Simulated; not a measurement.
IrO2 (space group P4_2/mnm, No. 136). Coordinates: coordinates from a relaxation at a target pressure of 2 GPa with the program, DFT PBE, scalar-relativistic, plane waves, PAW.

```cif
data_structure
_symmetry_space_group_name_H-M 'P4_2/mnm'
_symmetry_Int_Tables_number 136
_cell_length_a 4.5150
_cell_length_b 4.5150
_cell_length_c 3.1756
_cell_angle_alpha 90.000
_cell_angle_beta 90.000
_cell_angle_gamma 90.000
_cell_volume 64.73
loop_
_atom_site_label
_atom_site_type_symbol
_atom_site_symmetry_multiplicity
_atom_site_Wyckoff_symbol
_atom_site_fract_x
_atom_site_fract_y
_atom_site_fract_z
_atom_site_occupancy
Ir1 Ir 2 a 0.50000 0.50000 0.50000 1
O1 O 4 f 0.69152 0.69152 0.00000 1
```

Bonds are taken as Ir–O below 2.3 Å. Simplification: prune 0- and 1-connected atoms, fold 2-connected ones into links.

What net does this leave?

The result is a binodal (3,6)-connected, three-periodic net: O is a 3-connected node; Ir is a 6-connected node, in the ratio 2:1. It is the rtl net, known from rutile. It is a single net, without interpenetration.

```csv
node,links,point symbol,coordination sequence
O,3,4·6²,3 14 19 62 51 144 99 254
Ir,6,4²·6¹⁰·8³,6 10 38 34 102 74 198 130
```

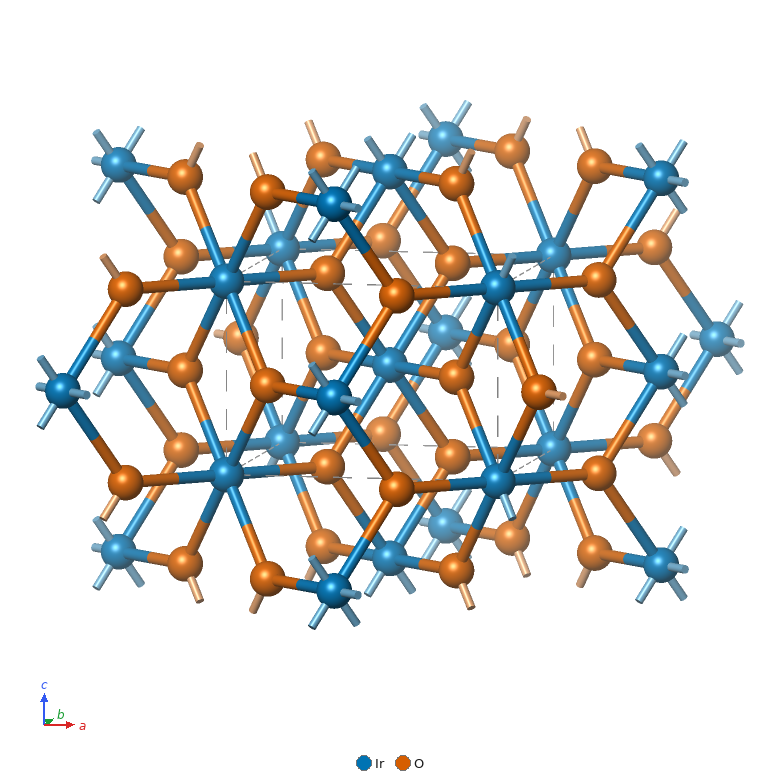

Nodes are coloured by element. Short stubs are edges that leave the cut-out.

Run time: the run behind this (6 atoms in its input) needed 80 s of wall time on one thread of Arm Neoverse V1, with a peak memory of 0.45 GiB. The command was `dft run input.yaml --threads 1 --pin off --max-ram 2560MiB --backend cpu --events-out ev --progress --plain --runs-dir out`. The host was shared, and the program was a development build.
